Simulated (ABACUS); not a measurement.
The ABACUS input:

INPUT:
```
INPUT_PARAMETERS
suffix              Bi2Te3
calculation         nscf
basis_type          pw
pseudo_dir          ./
symmetry            -1
dft_functional      pbesol
ecutwfc             83.0
pseudo_rcut         7
nspin               1
nbands              53
ks_solver           dav
smearing_method     fd
smearing_sigma      0.00367493
scf_thr             1e-08
scf_nmax            100
mixing_type         broyden
mixing_beta         0.7
init_chg            file
pw_diag_thr         1e-07
out_band            1
kpar                4
```

STRU:
```
ATOMIC_SPECIES
Bi 208.9804 83_Bi_15_2.4_2.8_pbe_n_v1.0.upf
Te 127.6000 52_Te_16_2.3_2.3_pbe_n_v1.0.upf

LATTICE_CONSTANT
1.8897261246

LATTICE_VECTORS
2.1930000000 1.2661291403 10.1656666667
-2.1930000000 1.2661291403 10.1656666667
0.0000000000 -2.5322582807 10.1656666667

ATOMIC_POSITIONS
Cartesian

Bi
0.0
2
0.0000000000 -0.0000000001 18.2982000001 1 1 1
0.0000000000 0.0000000000 12.1988000000 1 1 1

Te
0.0
3
0.0000000000 -0.0000000001 24.1078785001 1 1 1
0.0000000000 0.0000000000 6.3891215000 1 1 1
0.0000000000 0.0000000000 0.0000000000 1 1 1
```

KPT:
```
K_POINTS
13
Line
0.00000000 0.00000000 0.00000000 6 // G
0.50000000 0.00000000 0.00000000 6 // L
0.50000000 0.17700839 -0.17700839 1 // B1
0.82299161 0.50000000 0.17700839 6 // B
0.50000000 0.50000000 0.50000000 6 // Z
0.00000000 0.00000000 0.00000000 6 // G
0.33850420 0.00000000 -0.33850420 1 // X
0.66149580 0.33850420 0.00000000 6 // Q
0.50000000 0.50000000 0.00000000 6 // F
0.66149580 0.66149580 0.17700839 6 // P1
0.50000000 0.50000000 0.50000000 1 // Z
0.50000000 0.00000000 0.00000000 6 // L
0.82299161 0.33850420 0.33850420 1 // P
```

System: Bi₂Te₃, space group R-3m (No. 166), 5 atoms in the primitive cell.

Computed with ABACUS: PBEsol, SPMS ONCV 1.0 PBE, no spin polarisation, no spin-orbit coupling, 1129 eV cutoff, Fermi-Dirac smearing of 0.05 eV.

Predict the main features of the band structure. The path is Γ–L–B1|B–Z–Γ–X|Q–F–P1–Z|L–P.

The bands leave a gap. The gap along this path is 0.23 eV and direct: both edges lie at Γ. The top valence level at Γ is a single band, not degenerate (spin aside). The top valence band spans 1.6 eV and the lowest conduction band 1.9 eV. The direct gaps are 0.23 eV at Γ, 2.38 eV at P1 and 1.77 eV at F.

The density is read from an earlier self-consistent run, whose mesh may be coarse. The potentials were made for another functional. Spin-orbit coupling is left out, which matters for Bi and Te. With spin-orbit coupling the bands at Γ invert, which makes this a topological insulator. In reduced coordinates of the cell that was run, L is (0.5, 0, 0), B1 is (0.5, 0.177, −0.177), B is (0.823, 0.5, 0.177), Z is (0.5, 0.5, 0.5), X is (0.339, 0, −0.339), Q is (0.661, 0.339, 0), F is (0.5, 0.5, 0), P1 is (0.661, 0.661, 0.177) and P is (0.823, 0.339, 0.339).

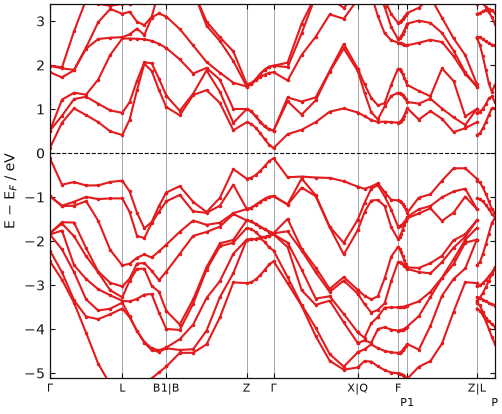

Band structure. Energies are counted from the Fermi level. The path has few k points, so lines between them are rough.

Cost: the ABACUS run behind this (5 atoms in its input, one SCF iteration) took 8.5 min of wall time on 4 MPI ranks of Intel Xeon Platinum 8259CL (Skylake/Cascade Lake). The command was `OMP_NUM_THREADS=1 mpirun -np 4 abacus > log`. The host was shared with other jobs, which can slow a run.
